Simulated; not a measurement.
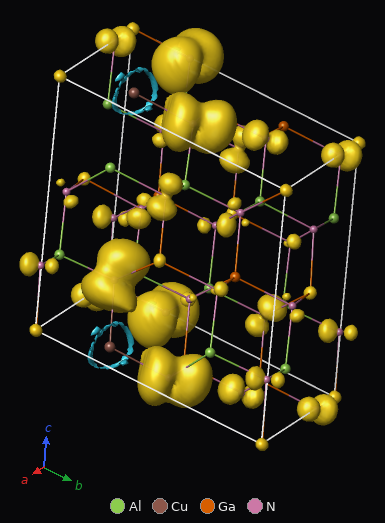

*Al$_{8}$Ga$_{7}$CuN$_{16}$ (cell charge −1, with a compensating background) (cell with a defect). Isosurfaces of the magnetisation density (up minus down) at +0.006 (yellow) and −0.006 e/Å³ (cyan), seen slightly off an axis. Sticks mark near contacts.*

Spin-polarised.

Method: DFT PBE, scalar-relativistic, plane waves, PAW.

In a PAW calculation such maps are meaningful between the atoms, not at the nuclei.

Which atoms carry the moments, and with what signs?

The spin density sits on Cu: +0.4 μB in one cell of 32 atoms, with smaller moments on other sites: N (up to +0.08 μB): with much of the spin spread outside that site. The cell of the calculation (32 atoms) carries 1.0 μB of net spin moment.

Timing: the PBE relaxation behind this (32 atoms in its input) took 26 s (wall time) on 4 threads of Intel Xeon 6975P-C (Granite Rapids), with a peak memory of 1.4 GiB. The host was shared with other jobs. The program was a development build.
